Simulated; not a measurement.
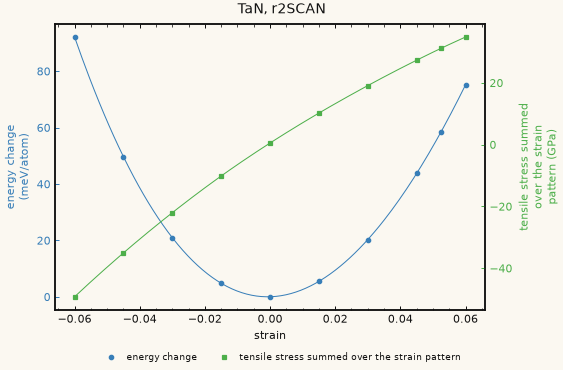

The figure shows the energy change and tensile stress summed over the strain pattern against strain for TaN, space group P-6m2 (No. 187).

Starting cell:
```
CELL_PARAMETERS angstrom
2.93800 0.00000 0.00000
-1.46900 2.54438 0.00000
0.00000 0.00000 2.88300
ATOMIC_POSITIONS crystal
Ta 0.33333 0.66667 0.50000
N 0.00000 0.00000 0.00000
```

Calculation: homogeneous strain of a crystal along one Voigt pattern with engineering shear, fractional coordinates fixed, by plane-wave density functional theory with PAW datasets, free energies less that of the undisturbed cell; scalar-relativistic. Level: r2SCAN, no spin polarisation.

```
       setting                                                          value
   wave cutoff                                                         500 eV
        k mesh                                                       18×18×16
   occupations                                                       Gaussian
smearing width                                                        0.15 eV
       k shift                                         (0, 0, 0) (mesh steps)
         start                                                       as given
strain pattern  (0, 1, 0, 0, 0, 0) (xx yy zz yz xz xy with engineering shear)
```

Question: Is the given structure stable along this path?

Answer: Yes: the energy rises on both sides of the starting structure, which is therefore a minimum along this path.

Question: What does the tensile stress summed over the strain pattern do across the range?

Answer: It rises from −49.3 GPa at strain −0.0600 to 34.8 GPa at 0.0600, and changes sign near −0.001.

Caveats: reference crystal is not relaxed.

The computed values:

```json
{"strain": "-0.0600", "energy change (meV/atom)": "92.10", "tensile stress summed over the strain pattern (GPa)": "-49.3"}
{"strain": "-0.0450", "energy change (meV/atom)": "49.66", "tensile stress summed over the strain pattern (GPa)": "-35.1"}
{"strain": "-0.0300", "energy change (meV/atom)": "20.95", "tensile stress summed over the strain pattern (GPa)": "-22.1"}
{"strain": "-0.0150", "energy change (meV/atom)": "4.79", "tensile stress summed over the strain pattern (GPa)": "-10.2"}
{"strain": "0.0000", "energy change (meV/atom)": "0.00", "tensile stress summed over the strain pattern (GPa)": "0.5"}
{"strain": "0.0150", "energy change (meV/atom)": "5.46", "tensile stress summed over the strain pattern (GPa)": "10.2"}
{"strain": "0.0300", "energy change (meV/atom)": "20.28", "tensile stress summed over the strain pattern (GPa)": "19.1"}
{"strain": "0.0450", "energy change (meV/atom)": "43.73", "tensile stress summed over the strain pattern (GPa)": "27.3"}
{"strain": "0.0525", "energy change (meV/atom)": "58.49", "tensile stress summed over the strain pattern (GPa)": "31.2"}
{"strain": "0.0600", "energy change (meV/atom)": "75.13", "tensile stress summed over the strain pattern (GPa)": "34.8"}
```

Run times: 10 of the runs behind this (r2SCAN single point; inputs of 2 atoms) took 29 to 43 s of wall time each (median 41 s), on one thread of Arm Neoverse V1 or Arm Neoverse V2. Launch command: `dft run input.yaml --threads 1 --pin off --max-ram 2560MiB --backend cpu --events-out ev --progress --plain --runs-dir out`. The hosts were shared with other jobs. The program was a development build.
